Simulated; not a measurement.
Consider C (slab).

The calculation's input:

```
crystal:
  lattice:
    - [2.4651872191, 0.0, 0.0]
    - [-1.2325936095, 2.1349147568, 0.0]
    - [0.0, 0.0, 26.0007535822]
  atoms:
    - { symbol: C, position: [0.0, 0.0, 0.5000072458] }
    - { symbol: C, position: [0.3333333333, 0.6666666667, 0.4999927542] }
  periodic: [true, true, false]
basis:
  ecutwfc: 420
kpoints:
  mp_grid: { grid: [21, 21, 1] }
hamiltonian:
  xc: pbe
  dispersion: d3bj
scf:
  occupations: { method: gaussian, width: 0.1 }
output:
  forces: true
  stress: true
  eigenvalues: true
  write_density: true
  write_potential: true
  elf: true
  volumetric_format: npy
relax:
  adjacent_minimum: "off"
  f_tol: 0.005
  max_steps: 80
  cell: { stress_2d_tol: 0.02 }
```

Command:

```sh
dft run input.yaml --threads 1 --pin off --max-ram 3072MiB --backend cpu --events-out ev --progress --plain --runs-dir out
```

The fields are those of the relaxed geometry.

These are results of DFT PBE+D3(BJ), scalar-relativistic, plane waves, PAW, not measurements.

Q: What will maps of the valence pseudo-density and electron localisation function show?

A: C–C (1.42 Å): the density is about 2 e/Å³ at the midpoint; the ELF peaks at about 0.95 between the atoms (localised, covalent bonding).

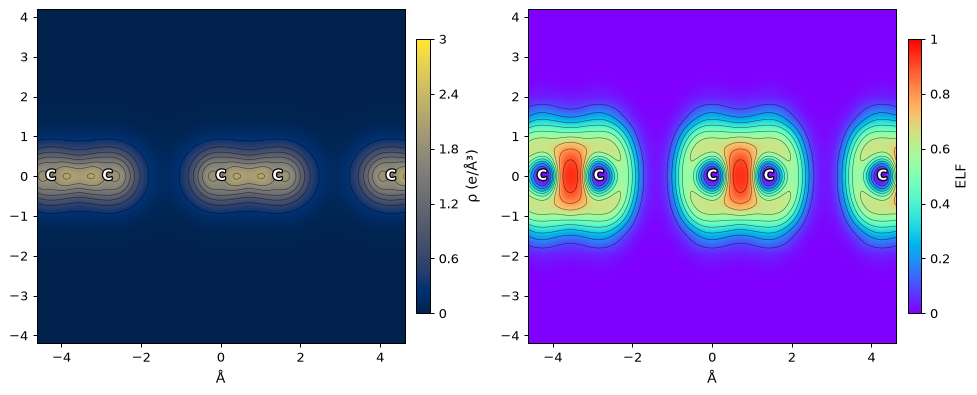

Computed valence pseudo-density and electron localisation function on the (110) plane of the calculation cell, a cut from vacuum to vacuum, in this order. 

In a PAW calculation such maps are meaningful between the atoms, not at the nuclei.

Run time: the PBE+D3(BJ) cell relaxation behind this (2 atoms in its input) took 19 s of wall time on one thread (processor not recorded). The program was a development build.
